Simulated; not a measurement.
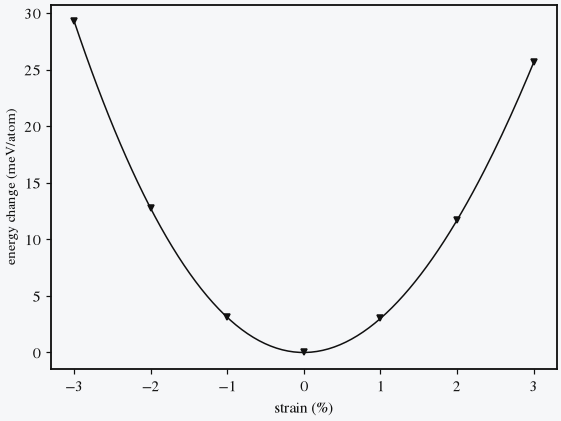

The figure shows the energy change against strain.

Computed with an electronic-structure code: energy, stress and cell of a relaxed crystal along a series of strains, atoms and what the cell freedom names relaxed within the symmetry; stress is positive in compression; plane waves with PAW datasets, Γ-centred k mesh; energies extrapolated to zero smearing. Level: r2SCAN, no spin polarisation.

Q: For which of these solids was it computed?
A. HgF, I4/mmm (No. 139), 18.5 Å³/atom, strain kind biaxial ab
B. ReB₂, P6_3/mmc (No. 194), 9.1 Å³/atom, strain kind clamped c
C. BePd, Pm-3m (No. 221), 11.1 Å³/atom, strain kind biaxial ab

A: B, ReB₂: energy change from 0.00 meV/atom to 29.28 meV/atom. The others give: HgF, energy change from 0.00 meV/atom to 5.76 meV/atom; BePd, energy change from −0.91 meV/atom to 13.28 meV/atom.

For BePd, limits of the calculation: given cell is unstable to this strain.

Time and hardware: 18 timed runs behind this (inputs of 2 to 8 atoms) took 7.5 s to 6.2 min of wall time each (median 87 s), on one thread of various AMD EPYC, Arm Neoverse and Intel Xeon processors. The hosts were shared with other jobs. The program was a development build.
